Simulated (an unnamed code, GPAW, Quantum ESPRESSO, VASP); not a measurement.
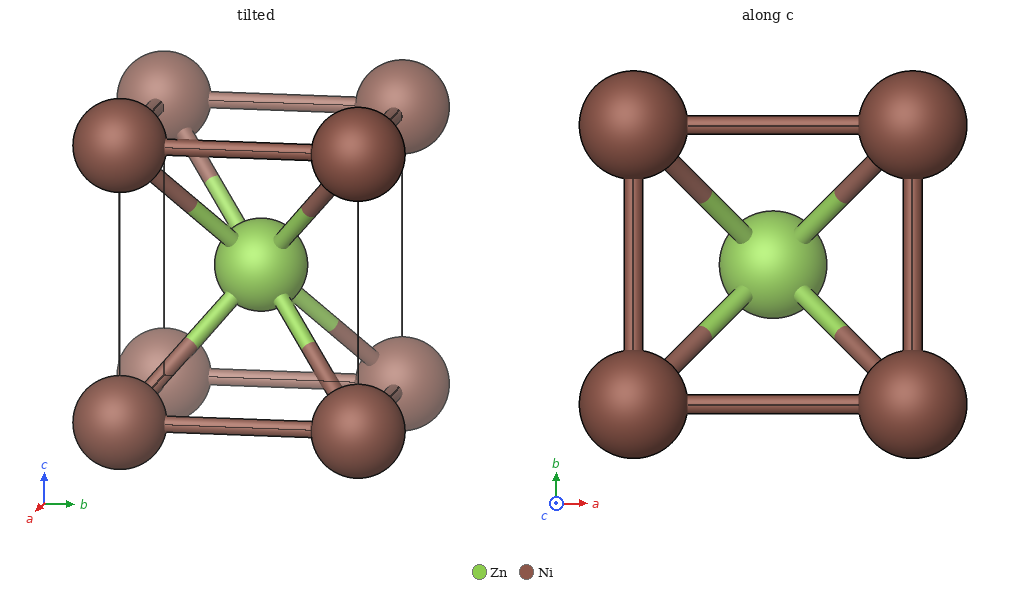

ZnNi, space group P4/mmm (No. 123), a = 2.754 Å, b = 2.754 Å, c = 3.214 Å, α = 90.00°, β = 90.00°, γ = 90.00° (12.19 Å³/atom). This ball-and-stick model is shown slightly off an axis and along the c axis. Atoms at the boundary of the conventional unit cell (the box) are drawn once for each face, edge or corner they touch. The cell is a structure as deposited in the Crystallography Open Database.

The cell was scaled uniformly, at fixed shape and fractional positions, in four programs or potential sets. Alike in all runs: functional PBE; k mesh 10 × 10 × 8 on the run's cell of 2 atoms; occupations fermi-dirac, width 0.05 eV; collinear spin, ferromagnetic start; no spin-orbit coupling.

Energies from unnamed-code LAPW (all-electron):

| volume (Å³/atom) | E − E(lowest point) (meV/atom) |
| --- | --- |
| 11.459 | 15.48 |
| 11.702 | 5.08 |
| 11.946 | 0.12 |
| 12.190 | 0.00 |
| 12.434 | 4.17 |
| 12.678 | 12.16 |
| 12.921 | 23.52 |

Fit a third-order Birch-Murnaghan equation of state to these points.

V0 = 12.07 Å³/atom, B0 = 148 GPa and B0′ = 4.9. V0 lies 1.0 % below the volume of the cell as given.

The same fit in all programs:

| program | V0 (Å³/atom) | B0 (GPa) | B0′ |
| --- | --- | --- | --- |
| unnamed-code LAPW (all-electron) | 12.07 | 148 | 4.9 |
| GPAW (PAW data 1.2.1) | 12.09 | 152 | 4.9 |
| Quantum ESPRESSO (SSSP 1.3 efficiency) | 12.08 | 148 | 4.9 |
| VASP (PBE potentials, release 64 Zn, Ni) | ? | ? | ? |

Estimate the row of VASP (PBE potentials, release 64 Zn, Ni).

V0 = 12.12 Å³/atom, B0 = 146 GPa and B0′ = 4.9. The other rows span 12.07 to 12.09 Å³/atom and 148 to 152 GPa.

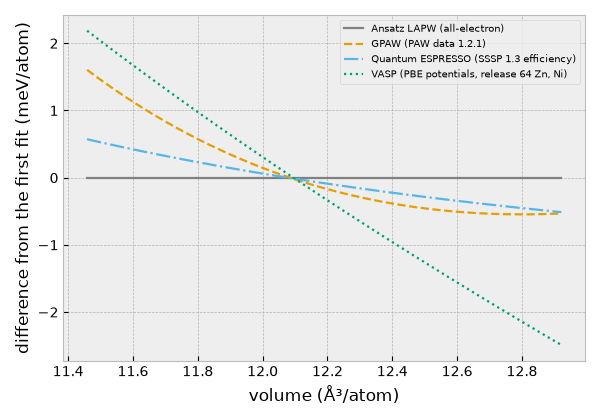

Each fitted curve, counted from its own minimum, less that of unnamed-code LAPW (all-electron). With one functional throughout, the spread comes from potentials, basis sets and numerical settings; B0′ is uncertain by a few tenths over so narrow a range. Each run keeps the magnetic state that it reached from a ferromagnetic start.

Caveat: the cell was scaled at fixed shape and fractional positions, which overstates the stiffness of a crystal with free parameters, most of all of layers and chains.

Run times:

|  | unnamed code | GPAW | Quantum ESPRESSO | VASP |
| --- | --- | --- | --- | --- |
| wall time | 165 s | - | - | - |
| run on | 2 threads | - | - | - |
| processor | Intel Xeon 6975P-C (Granite Rapids) | - | - | - |
| launch command | not recorded | `OMP_NUM_THREADS=1 python run.py` | `OMP_NUM_THREADS=1 mpirun -n 2 pw.x -nk 2 -in pw.in > pw.out` | `mpirun -np 1 vasp_std > vasp.out` |

A single run on a host shared with other jobs, which can slow it, covers the whole scan over volumes. The unnamed code was a development build. Quantum ESPRESSO was version 7.5.
